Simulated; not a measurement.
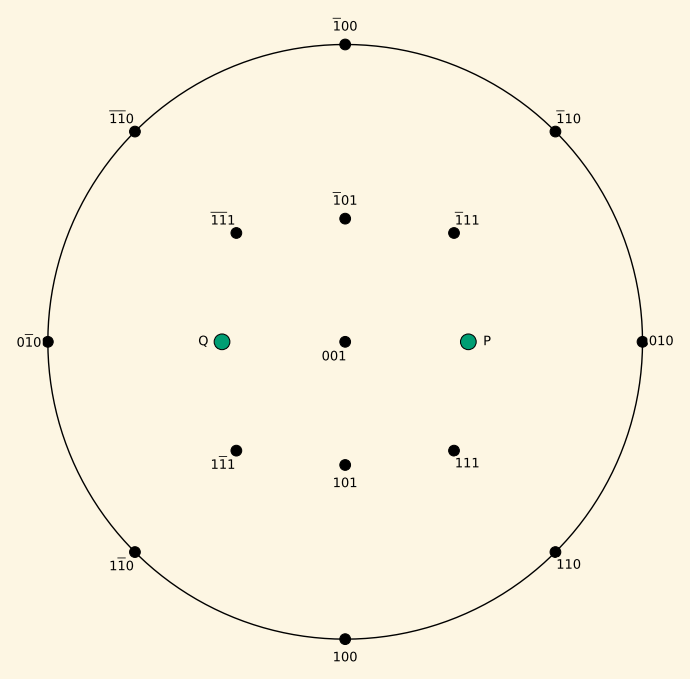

For LaIn3, the end point of a relaxation with the program, DFT PBE, scalar-relativistic, plane waves, PAW: stereographic projection of plane normals (upper hemisphere) centred on (0 0 1). Geometry calculated from the standardised cell; symmetry tolerance 0.002 Å.

a = 4.798 Å, b = 4.798 Å, c = 4.798 Å, α = 90.00°, β = 90.00°, γ = 90.00°.

Index the poles marked P, Q.

Answer. P is (0 1 1), 45.0° from the centre; Q is (0 −1 1), 45.0° from the centre.

What is the angle between the normals of (0 −1 0) and (−1 −1 0), and what are their d_hkl = 1/|g|?

Answer. 45.0°; d = 4.798 Å and 3.392 Å.

Time and hardware: the PBE cell relaxation behind this took 54 s on one thread of Intel Xeon Platinum 8375C (Ice Lake). Shared host; development build.
